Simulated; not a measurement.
```cif
data_structure
_symmetry_space_group_name_H-M 'P 1'
_symmetry_Int_Tables_number 1
_cell_length_a 8.1252
_cell_length_b 8.1252
_cell_length_c 8.1252
_cell_angle_alpha 60.000
_cell_angle_beta 60.000
_cell_angle_gamma 60.000
_cell_volume 379.30
loop_
_atom_site_label
_atom_site_type_symbol
_atom_site_fract_x
_atom_site_fract_y
_atom_site_fract_z
_atom_site_occupancy
Ga1 Ga 0.48195 0.48195 0.05415 1
Ga2 Ga 0.49316 0.00228 0.00228 1
Ga3 Ga 0.00228 0.49316 0.00228 1
Ga4 Ga 0.00228 0.00228 0.00228 1
Ga5 Ga 0.48195 0.48195 0.48195 1
Ga6 Ga 0.48195 0.05415 0.48195 1
Ga7 Ga 0.05415 0.48195 0.48195 1
Ga8 Ga 0.00228 0.00228 0.49316 1
C1 C 0.37500 0.37500 0.37500 1
As1 As 0.37832 0.87168 0.37832 1
As2 As 0.87168 0.37832 0.37832 1
As3 As 0.87168 0.87168 0.37832 1
As4 As 0.37832 0.37832 0.87168 1
As5 As 0.37832 0.87168 0.87168 1
As6 As 0.87168 0.37832 0.87168 1
As7 As 0.87500 0.87500 0.87500 1
```

Spin-polarised.

The calculation used DFT PBE, scalar-relativistic, plane waves, PAW.

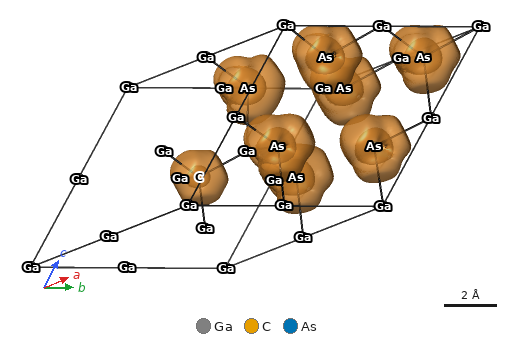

Ga₈As₇C (cell with a defect). Isosurface of the electron localisation function at 0.6 (orange), seen at an oblique angle. Only the valence region is drawn (cores and ρ < 0.01 e/Å³ removed). Sticks mark near contacts.

In a PAW calculation such maps are meaningful between the atoms, not at the nuclei.

Question: Where are the electrons localised?

Answer: The surface consists of seven regions on As in which the atom's valence shell and bonds are merged and one region on C in which the atom's valence shell and bonds are merged, counted in one cell of 16 atoms. Any copies at cell faces, edges or corners count once. Profiles from the grid: Ga–C (2.13 Å): the ELF peaks at about 0.85 in the valence shell of C, 0.7 Å from its nucleus, and is about 0.60 at the midpoint. Ga–As (2.50 Å): the ELF peaks at about 0.75 between the atoms.

Question: Does the calculation give a band gap?

Answer: It has no gap at the Fermi level at this level of theory.

Cost: the PBE relaxation behind this (16 atoms in its input) needed 4.2 min (wall time) on 2 threads of Arm Neoverse V2, with a peak memory of 1.1 GiB. Launch command: `dft run input.yaml --threads 2 --pin off --max-ram 5120MiB --backend cpu --events-out ev --progress --plain --runs-dir out`. The host was shared, so the time is rough. The program was a development build.
